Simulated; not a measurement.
CoO

```yaml
crystal:
  lattice:
    - [3.01393, 0.00000, 0.00000]
    - [0.00000, 3.01393, 0.00000]
    - [0.00000, 0.00000, 4.21234]
  atoms:
    - { symbol: Co, position: [0.00000, 0.00000, 0.00000] }
    - { symbol: Co, position: [0.50000, 0.50000, 0.50000] }
    - { symbol: O, position: [0.00000, 0.00000, 0.50000] }
    - { symbol: O, position: [0.50000, 0.50000, 0.00000] }
```

Space group I4/mmm; spin-polarised.

These are results of Kohn-Sham DFT of a periodic cell, PBE, built-in PAW, not measurements.

What will maps of the valence pseudo-density, electron localisation function and spin density show?

Answer. Co–O (2.11 Å): ρ at the midpoint is about 0.44 e/Å³; the ELF peaks at about 0.80 in the valence shell of O, 0.6 Å from its nucleus, and is about 0.15 at the midpoint (no shared electron pair shows on this line).
The largest spin moments sit on Co: +2.4 μB (×2) in one cell of 4 atoms, with smaller moments on O (up to +0.30 μB): parallel main moments, as they must be, since the calculation's own cell holds one magnetic site. The cell of the calculation (2 atoms) carries 2.9 μB of net spin moment.

Does the calculation give a band gap?

Answer. It has no gap at the Fermi level in this calculation; for some compounds with open d or f shells that is a failure of the functional, or of the magnetic order tried, and not a property.

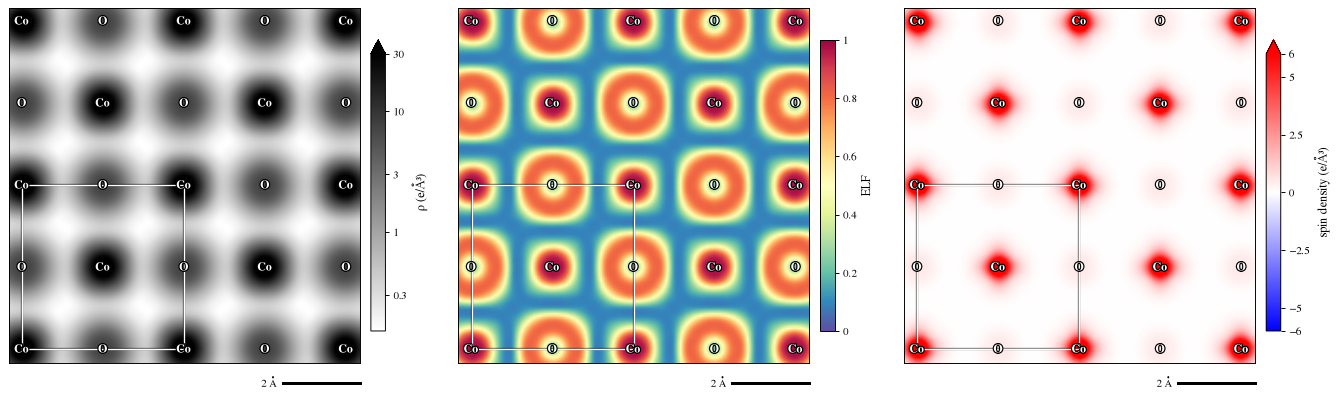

Computed valence pseudo-density, electron localisation function and spin density on the (110) plane of the conventional cell, in this order. 

Timing: the PBE cell relaxation behind this (2 atoms in its input) took 8.3 s (wall time) on 2 threads of Arm Neoverse V2, with a peak memory of 0.32 GiB. Command: `dft run input.yaml --threads 2 --pin off --max-ram 5632MiB --backend cpu --events-out ev --progress --plain --runs-dir out`. The host was shared with other jobs. The program was a development build.
